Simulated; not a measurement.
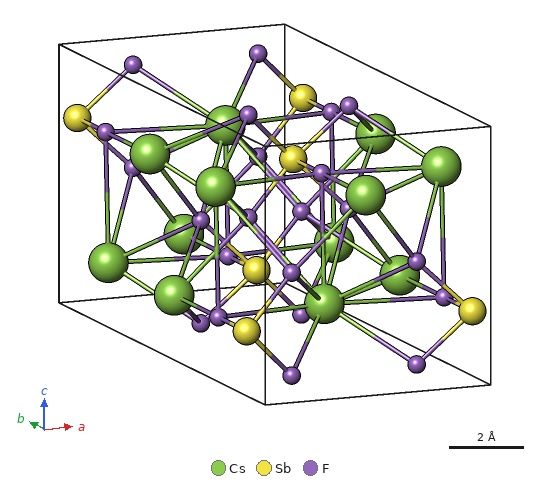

Structure drawing (ball-and-stick), viewed slightly off an axis. The frame is the conventional unit cell; atoms at its boundary are shown with their periodic copies.

Cs$_{2}$SbF$_{5}$, space group Cmcm (No. 63), a = 6.641 Å, b = 14.324 Å, c = 7.165 Å, α = 90.00°, β = 90.00°, γ = 90.00°. The model was built from a structure listed in the Materials Project. Earlier steps of the study may have refined or changed the cell and positions. A calculation with the program used it as input.

This one geometry was computed with an electronic-structure code (DFT, plane waves, PAW) at five levels of theory: r2SCAN, PBE0, PBE with spin-orbit coupling, PBE and HSE06. It was relaxed beforehand with r2SCAN.

Q: Which level gives the highest pressure at this volume, and what does that say about its equilibrium volume?

A: Highest: PBE with spin-orbit coupling (2.7 GPa) and PBE (2.7 GPa), which points to the largest equilibrium volume. Lowest, with the smallest volume: r2SCAN (0.0 GPa). Levels within 0.5 GPa of each other can't be told apart.

Q: How does the band gap change with the level of theory?

A: PBE with spin-orbit coupling: a gap of 4.87 eV, indirect; PBE: a gap of 4.90 eV, indirect; r2SCAN: a gap of 5.39 eV, indirect; HSE06: a gap of 6.17 eV, indirect; PBE0: a gap of 6.91 eV, indirect.

Q: Collect the results in a table.

A:
| level | cutoff (eV) | k-mesh of the run's cell | gap (eV) | pressure (GPa) |
| --- | --- | --- | --- | --- |
| r2SCAN | 500 | 4×4×4 | 5.39 | 0.0 |
| PBE0 | 420 | 4×4×2 | 6.91 | 0.6 |
| PBE with spin-orbit coupling | 420 | 4×4×4 | 4.87 | 2.7 |
| PBE | 420 | 4×4×4 | 4.90 | 2.7 |
| HSE06 | 420 | 4×4×2 | 6.17 | 0.7 |

Gaps are taken on the k-mesh, the band path or extra points of each run.

Run times: 5 timed runs behind this (inputs of 16 atoms) needed 8.8 s to 3.3 min of wall time each (median 21 s), on one NVIDIA H100 GPU, with 2 threads of AMD EPYC 7R13 (Zen 3). For example: r2SCAN single point, 8.8 s; PBE band structure, 21 s; PBE0 single point, 2.9 min; HSE06 single point, 3.3 min. This isn't a like-for-like benchmark. The hosts were shared, and the program was a development build.
